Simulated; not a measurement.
# Ga₂O₃: geometry relaxation (part 2 of 3)

The same run, continued: Ga₂O₃ (C2/m, 10 atoms in the cell); DFT, PBE, plane waves, PAW, no spin polarisation; cutoff 420 eV, 10×10×6 k-mesh, Gaussian smearing of 0.02 eV. The structure derives from a Materials Project entry. The settings are looser than a standard set-up, so the numbers are not reference values.

Geometry of the input (Å; fractional positions):
```
6.1402  -1.5238  0.0000
6.1402  1.5238  0.0000
-1.3841  0.0000  5.6503
Ga 0.3412  0.3412  0.6853
Ga 0.6588  0.6588  0.3147
Ga 0.9095  0.9095  0.2052
Ga 0.0905  0.0905  0.7948
O  0.5035  0.5035  0.7433
O  0.4965  0.4965  0.2567
O  0.8266  0.8266  0.4368
O  0.1734  0.1734  0.5632
O  0.1645  0.1645  0.1092
O  0.8355  0.8355  0.8908
```

**Output, continued**
```
relax step   8: F+E_penalty+E_count = -18540.11812694 eV  Δ(F+E_penalty+E_count) = +7.302e-4 eV  max|allowed force component| = 1.455e-3 eV/Å  Δτ_max = 0.0024 Å  P = +0.012 GPa  Ω = 109.638 Å³  energy of the carried Pulay correction = -9.285e-4 eV  (5 SCF iters, dr2 threshold 2.65e-7 eV, accepted)
iter 1 solved again at ethr=5.30e-8 eV; its pass at ethr=3.10e-3 eV (dr2=4.67e-5 eV) is discarded
SCF iter   1: F=—  HF=-18540.118694 eV  |F-HF|=—  |Δ(HF+E_count)|=         —  Δρ=1.52e-4  dr2=6.76e-7  ethr=5.30e-8  ⟨swp⟩=3.1  Hψ=60696  notcnv=0
preconditioner: auto → Resta (q_TF=auto, 2.630 Å⁻¹)  ε∞=4.6  [insulator: Δε(μ)=2.012 eV  Ē_g=17.433 eV  σ=0.020 eV  W_gap=1.00  n_scr=34 (ndim 8)  ℏωp=33.3 eV  f_vac=0.020  D(μ)=0.00/eV (n_scr^D=0)  ε∞_Penn≈4.6]
SCF iter   2: F=—  HF=-18540.119053 eV  |F-HF|=—  |Δ(HF+E_count)|=   3.59e-4  Δρ=7.68e-5  dr2=1.79e-7  ethr=7.68e-10  ⟨swp⟩=2.0  Hψ=16721  notcnv=0
SCF iter   3: F=—  HF=-18540.119129 eV  |F-HF|=—  |Δ(HF+E_count)|=   7.55e-5  Δρ=1.42e-5  dr2=2.80e-8  ethr=2.03e-10  ⟨swp⟩=2.2  Hψ=13803  notcnv=0
SCF iter   4: F=—  HF=-18540.119131 eV  |F-HF|=—  |Δ(HF+E_count)|=   2.25e-6  Δρ=1.60e-6  dr2=1.33e-9  ethr=3.18e-11  ⟨swp⟩=2.0  Hψ=15972  notcnv=0
SCF iter   5: F=—  HF=-18540.119131 eV  |F-HF|=—  |Δ(HF+E_count)|=   1.40e-8  Δρ=6.76e-7  dr2=4.13e-10  ethr=1.51e-12  ⟨swp⟩=3.0  Hψ=18671  notcnv=0
SCF iter   6: F=-18540.119131 eV  HF=-18540.119131 eV  |F-HF|=6.55e-11  |Δ(HF+E_count)|=   2.48e-9  Δρ=1.63e-7  dr2=2.50e-11  ethr=1.00e-12  ⟨swp⟩=4.2  Hψ=44942  notcnv=0
SCF 9 converged in 6 iterations: F = -18540.119131 eV  dr2 = 2.50e-11
relax step   9: F+E_penalty+E_count = -18540.11913106 eV  Δ(F+E_penalty+E_count) = -1.004e-3 eV  max|allowed force component| = 1.567e-3 eV/Å  Δτ_max = 0.0000 Å  P = +0.018 GPa  Ω = 109.638 Å³  stress off target by 2.13e-2 GPa  SCF on the basis re-selected at this cell (its energy is not comparable with the rows above)  (6 SCF iters)
```

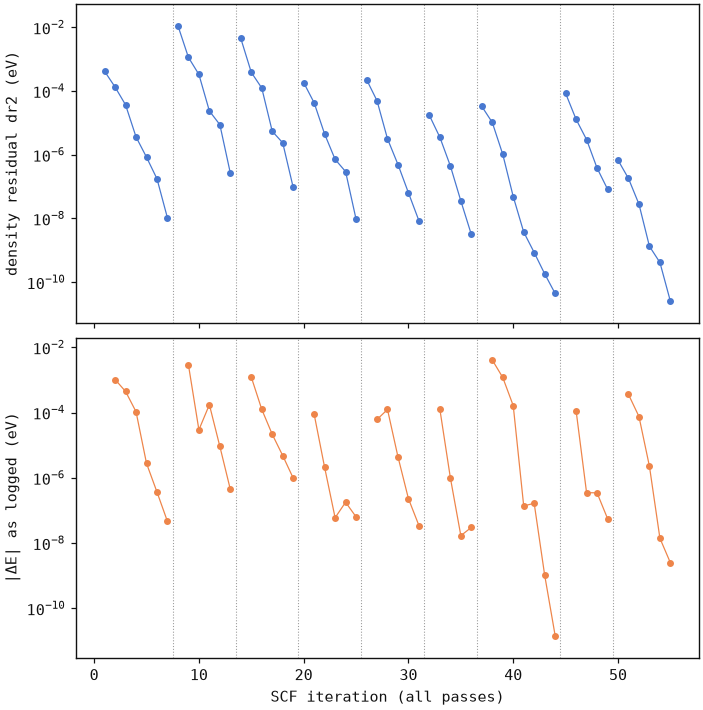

Convergence of the self-consistent field: density residual dr2 and size of the energy change against the SCF iteration. The dotted lines part the SCF passes of the relaxation: geometry steps, rejected trials and re-solves on a re-selected basis. The 9 passes take 5 to 8 iterations each, 55 in all.

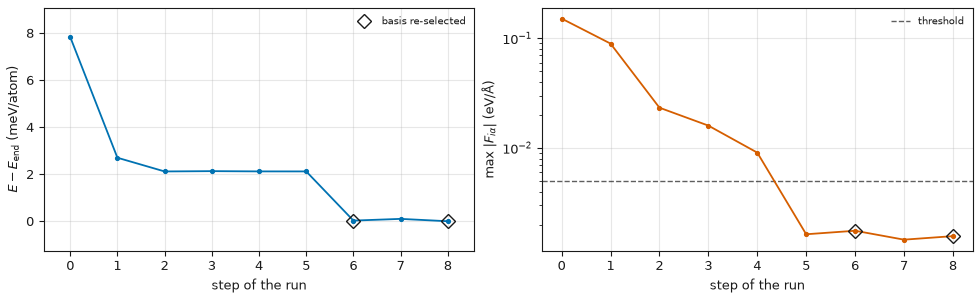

Progress of the relaxation, step by step (the first geometry is step 0 here and step 1 in the log).

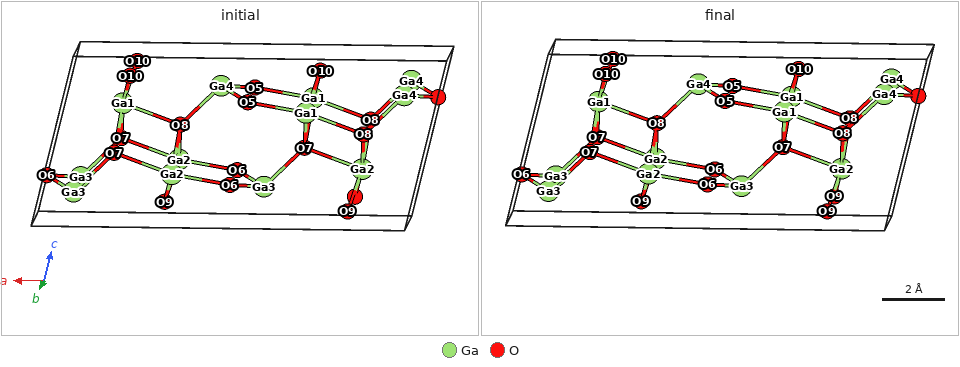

Before (left) and after (right) the relaxation, at one scale (ball-and-stick view of the cell 2 times as large as that of the calculation, set on its symmetry axes, seen at an oblique angle). Over 6 geometry steps the energy falls by 7.7 meV per atom. Largest force component: 0.15 eV/Å at the start, 0.0016 eV/Å at the end. Pressure: 6.74 GPa at the start and 0.02 GPa at the end. The largest moves relative to the cell, 0.012 Å, are those of O9 and O10. Largest moves by element: O 0.012 Å, Ga 0.007 Å. The volume changes by +3.7 %, with a 12.280 → 12.454 Å (+1.4 %), b 3.048 → 3.083 Å (+1.2 %), c 5.817 → 5.878 Å (+1.0 %). Among the contacts that change: Ga1–O5 1.942 → 1.971 Å, Ga1–O7 2.079 → 2.108 Å, Ga1–O8 2.013 → 2.042 Å, Ga3–O7 1.872 → 1.895 Å. The space group stays C2/m (No. 12). The energy change given includes the shifts at the re-selections in mid-walk, which come without any move. A last SCF at the same geometry on a re-selected plane-wave basis shifts the energy by −0.1 meV per atom. (Atoms are counted from 1 in the order of the input.)

```
basis re-selected at this cell: Δ(F+E_penalty+E_count) = -1.004e-3 eV, ΔP = +0.006 GPa vs the last step (what re-selecting the basis moved, of the pressure what is left beyond the Pulay correction that the steps carried, after the strain that the cell walked since its last selection, with what the two solves' SCF thresholds leave and, on support functions, any second-order correction that the steps lacked; it is no measure of the basis error at this ecutwfc). This SCF's stress stands 2.13e-2 GPa from its target on what of the cell is left free (relax.cell.stress_tol is 5.00e-2 GPa) and its largest allowed force component is 1.57e-3 eV/Å (relax.f_tol is 5.00e-3 eV/Å): within both
SCF converged after 6 iterations
Free energy (F): -18540.119131 eV
Harris-Foulkes:  -18540.119131 eV  (|F-HF|=6.55e-11)
Internal energy: -18540.119131 eV  (E = F + TS)
E sigma→0 (E₀):  -18540.119131 eV
Fermi energy:    8.565084 eV
--- Per-component energies (eV) ---
  E_band       = -146.322669
  E_kinetic    = 1514.175846
  E_local      = -9271.242505  (includes V_loc(G=0)·N_el)
  E_nonlocal   = 2020.201716
  E_hartree    = 4150.812723
  E_xc         = -710.597936
  E_vxc        = -787.666423  (∫ρ·V_xc dr)
  E_paw        = -8942.042468  (= ΣΔE_a)
  E_vpaw       = -1923.431382  (= ΣTr[D̂ρ^β])
  E_aug_tail   = 0.014301  (compensation charges beyond the density's cutoff)
  E_ewald      = -7301.440807
  E_smearing   = -0.000000  (= −TS)
  E_closure    = -0.000000  (closes the sum)
  Σ components = -18540.119131   (vs F -18540.119131, Δ=0.00e0)
--- Forces (eV/Å), atoms counted from 1 ---
  atom   1  Ga     0.00083896    -0.00000000     0.00097473
  atom   2  Ga    -0.00083896     0.00000000    -0.00097473
  atom   3  Ga     0.00156729    -0.00000000     0.00018728
  atom   4  Ga    -0.00156729     0.00000000    -0.00018728
  atom   5  O      0.00081277    -0.00000000     0.00010488
  atom   6  O     -0.00081277     0.00000000    -0.00010488
  atom   7  O     -0.00044286    -0.00000000    -0.00052651
  atom   8  O      0.00044286     0.00000000     0.00052651
  atom   9  O      0.00025831    -0.00000000     0.00005501
  atom  10  O     -0.00025831     0.00000000    -0.00005501
  max |Σ_I F_I| component: 0.00e0 eV/Å
--- Stress (GPa, compression-positive) ---
        0.021289       0.000000      -0.000638
        0.000000       0.018930      -0.000000
       -0.000638      -0.000000       0.013938
  P = ⅓ Tr σ = 0.0181 GPa (0.181 kbar)
--- Band table (eV; the first three rows and the last of 172) ---
  k-point 0: bands = ["-11.0494", "-10.0014", "-9.9727", "-9.8699", "-9.4256", "-9.4235", "-5.4230", "-5.3943", "-5.3897", "-5.3322", "-5.2423", "-5.2420", "-5.2268", "-5.2262", "-5.1670", "-5.0612", "-5.0491", "-5.0457", "-5.0276", "-5.0133", "-5.0065", "-4.9694", "-4.9580", "-4.8426", "-4.7148", "-4.6451", "0.7458", "1.7811", "2.8639", "3.5613", "4.1807", "4.9775", "5.1097", "5.4225", "5.6418", "5.6991", "5.9657", "6.0136", "6.5847", "6.8621", "6.9026", "7.0932", "7.2732", "7.5382", "9.5708", "12.9338", "13.8526", "14.0265", "15.1165", "15.9732", "16.5573", "16.7760", "18.5475", "19.5822"]
  k-point 1: bands = ["-11.0029", "-10.0901", "-9.9818", "-9.8231", "-9.4681", "-9.3926", "-5.4160", "-5.3953", "-5.3904", "-5.3315", "-5.2814", "-5.2359", "-5.2354", "-5.2176", "-5.1650", "-5.0634", "-5.0575", "-5.0534", "-5.0399", "-5.0190", "-5.0055", "-4.9583", "-4.9570", "-4.8240", "-4.7731", "-4.5503", "0.8619", "1.9206", "2.7310", "3.5807", "4.2315", "4.9784", "5.2126", "5.3706", "5.5872", "5.6351", "5.8805", "5.9714", "6.4610", "6.9102", "6.9189", "6.9242", "7.2380", "7.3206", "10.0688", "13.0609", "13.7014", "14.1219", "14.9618", "16.1015", "16.3485", "16.9642", "18.7880", "19.6088"]
  k-point 2: bands = ["-10.8818", "-10.2690", "-9.9936", "-9.7551", "-9.5010", "-9.3901", "-5.3990", "-5.3967", "-5.3921", "-5.3366", "-5.3266", "-5.2734", "-5.2218", "-5.1976", "-5.1656", "-5.0753", "-5.0717", "-5.0671", "-5.0540", "-5.0221", "-5.0040", "-4.9556", "-4.9380", "-4.8261", "-4.7914", "-4.4441", "1.1949", "2.1215", "2.5343", "3.5315", "4.3808", "5.0049", "5.0394", "5.4024", "5.5076", "5.6342", "5.7210", "6.0133", "6.2207", "6.4372", "6.9239", "6.9983", "7.0430", "7.2799", "11.0209", "12.8641", "13.6753", "14.2715", "14.9723", "15.5473", "16.8620", "17.1148", "19.0178", "19.1917"]
  k-point 171: bands = ["-10.6690", "-10.3050", "-10.1465", "-9.8388", "-9.5524", "-9.3367", "-5.4071", "-5.4014", "-5.4003", "-5.3804", "-5.3283", "-5.3254", "-5.2227", "-5.2074", "-5.1822", "-5.1681", "-5.0847", "-5.0832", "-5.0620", "-5.0554", "-5.0016", "-4.9789", "-4.9535", "-4.9016", "-4.4255", "-4.2805", "2.0232", "2.2719", "2.4604", "2.9645", "4.0806", "4.5391", "4.7621", "4.9929", "5.2052", "5.4963", "5.7682", "6.3479", "6.6424", "6.8551", "6.9232", "6.9243", "6.9753", "7.5489", "12.3172", "12.5425", "13.3831", "13.6661", "14.3739", "15.0210", "17.0655", "17.4433", "18.9549", "19.3038"]
--- Relaxed structure (7 steps of the walk, 7 accepted, 2 SCFs on fresh bases) ---
  F+E_penalty+E_count = -18540.11913106 eV   max|allowed force component| = 1.567e-3 eV/Å   (the final SCF, on the basis selected at the relaxed cell)
  cell:  # Å, volume = 109.6382 Å³
    - [6.227096950871175, -1.5416465331398148, 0.006223737699325487]
    - [6.227096950871175, 1.5416465331398148, 0.006223737699325477]
    - [-1.397983719671824, -1.951385843894233e-17, 5.708937263729455]
  atoms:
    - { symbol: Ga, position: [0.34149696331018004, 0.34149696331018004, 0.6858233480094684] }
    - { symbol: Ga, position: [0.65850303668982, 0.65850303668982, 0.31417665199053163] }
    - { symbol: Ga, position: [0.9100736975456223, 0.9100736975456223, 0.2052722653432764] }
    - { symbol: Ga, position: [0.08992630245437792, 0.08992630245437791, 0.7947277346567235] }
    - { symbol: O, position: [0.5039752965528693, 0.5039752965528693, 0.7433114550657621] }
    - { symbol: O, position: [0.49602470344713073, 0.49602470344713073, 0.2566885449342379] }
    - { symbol: O, position: [0.8263047161740901, 0.8263047161740901, 0.4356657562915051] }
    - { symbol: O, position: [0.1736952838259101, 0.1736952838259101, 0.5643342437084948] }
    - { symbol: O, position: [0.1635091314024853, 0.1635091314024853, 0.10920192065398852] }
    - { symbol: O, position: [0.8364908685975148, 0.8364908685975148, 0.8907980793460116] }
```

**Trajectory as extended XYZ (Å, eV, eV/Å), 9 frames, from step=1 to step=9**
```
10
Lattice="6.1402 -1.5238 0.0000 6.1402 1.5238 0.0000 -1.3841 0.0000 5.6503" Properties=species:S:1:pos:R:3:forces:R:3 step=1 energy=-18540.04080 pressure_GPa=6.74
Ga    3.2411    0.0000    3.8720    0.0282   0.0000   0.0480
Ga    7.6552    0.0000    1.7783   -0.0282   0.0000  -0.0480
Ga   10.8854    0.0000    1.1595    0.0205   0.0000  -0.0197
Ga    0.0110    0.0000    4.4908   -0.0205   0.0000   0.0197
O     5.1547    0.0000    4.2001   -0.0046   0.0000  -0.0225
O     5.7416    0.0000    1.4502    0.0046   0.0000   0.0225
O     9.5468    0.0000    2.4679    0.0118   0.0000   0.0163
O     1.3495    0.0000    3.1824   -0.0118   0.0000  -0.0163
O     1.8691    0.0000    0.6168    0.1520   0.0000   0.0145
O     9.0272    0.0000    5.0336   -0.1520   0.0000  -0.0145
10
Lattice="6.1856 -1.5338 0.0007 6.1856 1.5338 0.0007 -1.3938 0.0000 5.6904" Properties=species:S:1:pos:R:3:forces:R:3 step=2 energy=-18540.09213 pressure_GPa=2.63
Ga    3.2719    0.0000    3.8997   -0.0064   0.0000   0.0300
Ga    7.7055    0.0000    1.7920    0.0064   0.0000  -0.0300
Ga   10.9658    0.0000    1.1673    0.0324   0.0000  -0.0014
Ga    0.0117    0.0000    4.5245   -0.0324   0.0000   0.0014
O     5.1989    0.0000    4.2322    0.0106   0.0000  -0.0310
O     5.7786    0.0000    1.4595   -0.0106   0.0000   0.0310
O     9.6148    0.0000    2.4807    0.0106   0.0000   0.0226
O     1.3627    0.0000    3.2110   -0.0106   0.0000  -0.0226
O     1.8706    0.0000    0.6228    0.0898   0.0000   0.0387
O     9.1068    0.0000    5.0689   -0.0898   0.0000  -0.0387
10
Lattice="6.2160 -1.5418 0.0014 6.2160 1.5418 0.0014 -1.3999 0.0000 5.7060" Properties=species:S:1:pos:R:3:forces:R:3 step=3 energy=-18540.09796 pressure_GPa=0.14
Ga    3.2888    0.0000    3.9123   -0.0178   0.0000   0.0133
Ga    7.7433    0.0000    1.7966    0.0178   0.0000  -0.0133
Ga   11.0234    0.0000    1.1727    0.0233   0.0000   0.0031
Ga    0.0087    0.0000    4.5362   -0.0233   0.0000  -0.0031
O     5.2268    0.0000    4.2413    0.0183   0.0000   0.0111
O     5.8053    0.0000    1.4676   -0.0183   0.0000  -0.0111
O     9.6628    0.0000    2.4880   -0.0058   0.0000   0.0060
O     1.3693    0.0000    3.2209    0.0058   0.0000  -0.0060
O     1.8790    0.0000    0.6256    0.0126   0.0000   0.0077
O     9.1531    0.0000    5.0833   -0.0126   0.0000  -0.0077
10
Lattice="6.2175 -1.5413 0.0052 6.2175 1.5413 0.0052 -1.3968 0.0000 5.7093" Properties=species:S:1:pos:R:3:forces:R:3 step=4 energy=-18540.09783 pressure_GPa=-0.02
Ga    3.2902    0.0000    3.9187   -0.0160   0.0000   0.0011
Ga    7.7481    0.0000    1.8009    0.0160   0.0000  -0.0011
Ga   11.0278    0.0000    1.1797    0.0107   0.0000   0.0076
Ga    0.0105    0.0000    4.5399   -0.0107   0.0000  -0.0076
O     5.2294    0.0000    4.2501    0.0119   0.0000  -0.0001
O     5.8089    0.0000    1.4695   -0.0119   0.0000   0.0001
O     9.6669    0.0000    2.4964    0.0002   0.0000   0.0034
O     1.3713    0.0000    3.2233   -0.0002   0.0000  -0.0034
O     1.8826    0.0000    0.6256    0.0032   0.0000   0.0135
O     9.1556    0.0000    5.0940   -0.0032   0.0000  -0.0135
10
Lattice="6.2208 -1.5412 0.0059 6.2208 1.5412 0.0059 -1.3969 0.0000 5.7063" Properties=species:S:1:pos:R:3:forces:R:3 step=5 energy=-18540.09794 pressure_GPa=0.00
Ga    3.2895    0.0000    3.9181    0.0091   0.0000   0.0001
Ga    7.7552    0.0000    1.8000   -0.0091   0.0000  -0.0001
Ga   11.0356    0.0000    1.1817    0.0052   0.0000   0.0036
Ga    0.0091    0.0000    4.5363   -0.0052   0.0000  -0.0036
O     5.2315    0.0000    4.2480   -0.0015   0.0000   0.0005
O     5.8132    0.0000    1.4700    0.0015   0.0000  -0.0005
O     9.6724    0.0000    2.4962    0.0000   0.0000   0.0025
O     1.3724    0.0000    3.2218    0.0000   0.0000  -0.0025
O     1.8841    0.0000    0.6249    0.0016   0.0000   0.0013
O     9.1606    0.0000    5.0931   -0.0016   0.0000  -0.0013
10
Lattice="6.2212 -1.5410 0.0060 6.2212 1.5410 0.0060 -1.3969 0.0000 5.7063" Properties=species:S:1:pos:R:3:forces:R:3 step=6 energy=-18540.09795 pressure_GPa=0.00
Ga    3.2906    0.0000    3.9178   -0.0011   0.0000   0.0012
Ga    7.7549    0.0000    1.8004    0.0011   0.0000  -0.0012
Ga   11.0363    0.0000    1.1819   -0.0016   0.0000  -0.0009
Ga    0.0092    0.0000    4.5364    0.0016   0.0000   0.0009
O     5.2320    0.0000    4.2483   -0.0004   0.0000  -0.0005
O     5.8135    0.0000    1.4700    0.0004   0.0000   0.0005
O     9.6732    0.0000    2.4967    0.0003   0.0000  -0.0007
O     1.3723    0.0000    3.2216   -0.0003   0.0000   0.0007
O     1.8843    0.0000    0.6251   -0.0006   0.0000  -0.0006
O     9.1612    0.0000    5.0932    0.0006   0.0000   0.0006
10
Lattice="6.2212 -1.5410 0.0060 6.2212 1.5410 0.0060 -1.3969 0.0000 5.7063" Properties=species:S:1:pos:R:3:forces:R:3 step=7 energy=-18540.11886 pressure_GPa=0.30
Ga    3.2906    0.0000    3.9178   -0.0014   0.0000  -0.0002
Ga    7.7549    0.0000    1.8004    0.0014   0.0000   0.0002
Ga   11.0363    0.0000    1.1819   -0.0018   0.0000  -0.0013
Ga    0.0092    0.0000    4.5364    0.0018   0.0000   0.0013
O     5.2320    0.0000    4.2483   -0.0009   0.0000  -0.0007
O     5.8135    0.0000    1.4700    0.0009   0.0000   0.0007
O     9.6732    0.0000    2.4967   -0.0014   0.0000   0.0007
O     1.3723    0.0000    3.2216    0.0014   0.0000  -0.0007
O     1.8843    0.0000    0.6251   -0.0002   0.0000  -0.0003
O     9.1612    0.0000    5.0932    0.0002   0.0000   0.0003
10
Lattice="6.2271 -1.5416 0.0062 6.2271 1.5416 0.0062 -1.3980 0.0000 5.7089" Properties=species:S:1:pos:R:3:forces:R:3 step=8 energy=-18540.11813 pressure_GPa=0.01
Ga    3.2943    0.0000    3.9196    0.0008   0.0000   0.0011
Ga    7.7619    0.0000    1.8018   -0.0008   0.0000  -0.0011
Ga   11.0473    0.0000    1.1832    0.0015   0.0000   0.0001
Ga    0.0089    0.0000    4.5382   -0.0015   0.0000  -0.0001
O     5.2375    0.0000    4.2498    0.0008   0.0000   0.0001
O     5.8187    0.0000    1.4716   -0.0008   0.0000  -0.0001
O     9.6819    0.0000    2.4975   -0.0004   0.0000  -0.0006
O     1.3743    0.0000    3.2239    0.0004   0.0000   0.0006
O     1.8837    0.0000    0.6255    0.0002   0.0000   0.0000
O     9.1725    0.0000    5.0959   -0.0002   0.0000   0.0000
10
Lattice="6.2271 -1.5416 0.0062 6.2271 1.5416 0.0062 -1.3980 0.0000 5.7089" Properties=species:S:1:pos:R:3:forces:R:3 step=9 energy=-18540.11913 pressure_GPa=0.02
Ga    3.2943    0.0000    3.9196    0.0008   0.0000   0.0010
Ga    7.7619    0.0000    1.8018   -0.0008   0.0000  -0.0010
Ga   11.0473    0.0000    1.1832    0.0016   0.0000   0.0002
Ga    0.0089    0.0000    4.5382   -0.0016   0.0000  -0.0002
O     5.2375    0.0000    4.2498    0.0008   0.0000   0.0001
O     5.8187    0.0000    1.4716   -0.0008   0.0000  -0.0001
O     9.6819    0.0000    2.4975   -0.0004   0.0000  -0.0005
O     1.3743    0.0000    3.2239    0.0004   0.0000   0.0005
O     1.8837    0.0000    0.6255    0.0003   0.0000   0.0001
O     9.1725    0.0000    5.0959   -0.0003   0.0000  -0.0001
```

Time and hardware: the PBE cell relaxation behind this (10 atoms in its input) took 5.4 min of wall time on 4 threads of AMD EPYC (Zen 3), with a peak memory of 1 GiB. The command was `dft run input.yaml --threads 4 --pin off --max-ram 8192MiB --backend cpu --events-out ev --progress --plain --runs-dir out`. The host was shared with other jobs. The program was a development build.
